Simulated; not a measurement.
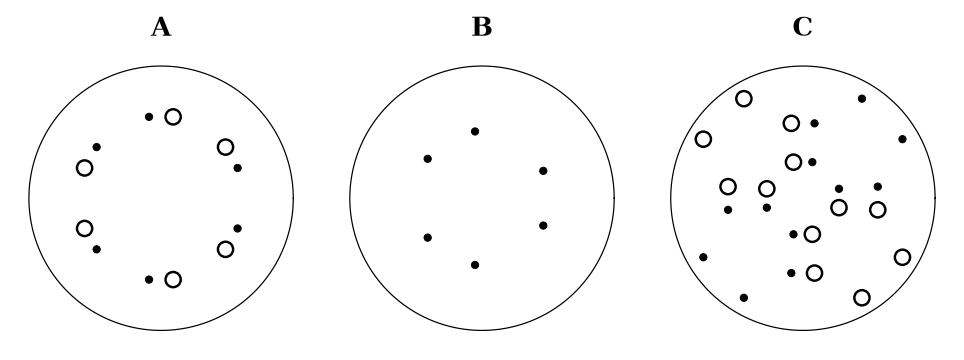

Stereographic projection: filled dots lie in the upper hemisphere, open rings in the lower. Each shows the poles of one general form. The c axis points at the viewer. Computed from the symmetry of the structures below (computed or model cells, partly hypothetical).

Q: Match each stereogram to its crystal.
1. SiC, F-43m, No. 216
2. NaNiO2, R-3m, No. 166, hexagonal axes
3. MgCdTe2, R3m, No. 160, hexagonal axes

A: A is 2 (point group -3m); B is 3 (point group 3m); C is 1 (point group -43m).

Run times: 3 timed runs behind this took 3.3 s to 8.9 min of wall time each, on 1 to 4 threads of Arm Neoverse V1 or Arm Neoverse V2. Shared hosts; development build.
